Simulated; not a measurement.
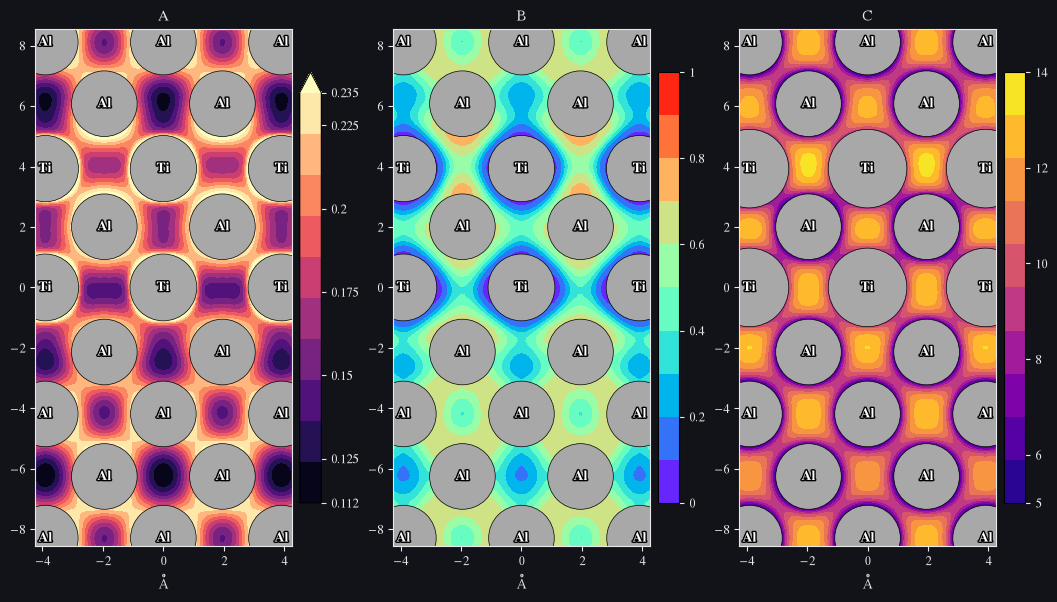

Ti5Al11: 3 fields on the (100) plane of the conventional cell, with unlabelled colour scales. Grey discs cover the atomic cores.

Space group P4mm; a cell that goes back to a database of computed crystals (as listed there, or changed since), not necessarily the ambient phase; computed without spin polarisation.

The calculation used DFT PBEsol, scalar-relativistic, plane waves, PAW.

Q: Which field does each panel show? The fields are: electron localisation function, electrostatic potential energy of an electron and valence pseudo-density.

A: Panel A: valence pseudo-density. Panel B: electron localisation function. Panel C: electrostatic potential energy of an electron (low next to the atoms, rising into the space between them). From the grid: Ti–Al (2.74 Å): ρ at the midpoint is about 0.22 e/Å³; the ELF is about 0.30 at the midpoint. Ti–Al (2.80 Å): ρ at the midpoint is about 0.21 e/Å³; the ELF is about 0.35 at the midpoint.

Cost: the PBEsol single point behind this (16 atoms in its input) took 29 s (wall time) on 4 threads of virtual AMD Turin (Zen 5), with a peak memory of 1.1 GiB. The host was shared, so the time is rough. The program was a development build.
